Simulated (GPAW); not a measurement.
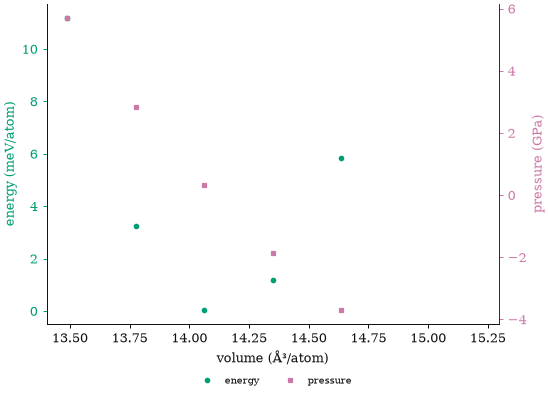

Plotted: energy and pressure against volume for YbO, space group Fm-3m (No. 225).

Cell as given: a = 3.437 Å, b = 3.437 Å, c = 3.437 Å, α = 60.00°, β = 60.00°, γ = 60.00°; 2 atoms.

How it was computed, with GPAW 26.7.0: PAW DFT in plane waves, on a grid or in atomic orbitals, collinear spins; energies at scaled volumes of the given cell, shape and fractions fixed, counted from the fit's minimum, third-order Birch-Murnaghan fit. Level: PBE, collinear spin.

| setting | value |
| --- | --- |
| k mesh | 9×9×9 |
| occupations | Fermi–Dirac |
| smearing width | 0.05 eV |
| potentials | GPAW PAW data sets (gpaw data 1.2.1) |
| wave cutoff | 800 eV |
| program settings | basis pw |

The points at volume 14.92 Å³/atom and 15.21 Å³/atom are left out of the plot. What values does the calculation give there?

| volume (Å³/atom) | energy (meV/atom) | pressure (GPa) |
| --- | --- | --- |
| 14.92 | 13.47 | −5.20 |
| 15.21 | 23.75 | −6.59 |

Limits of the calculation: compensation charges of f shells cut short.

The PBE equation of state behind this (2 atoms in its input) needed 6.7 min on one thread of Intel Xeon 6975P-C (Granite Rapids). The host was shared with other jobs, which can slow a run.
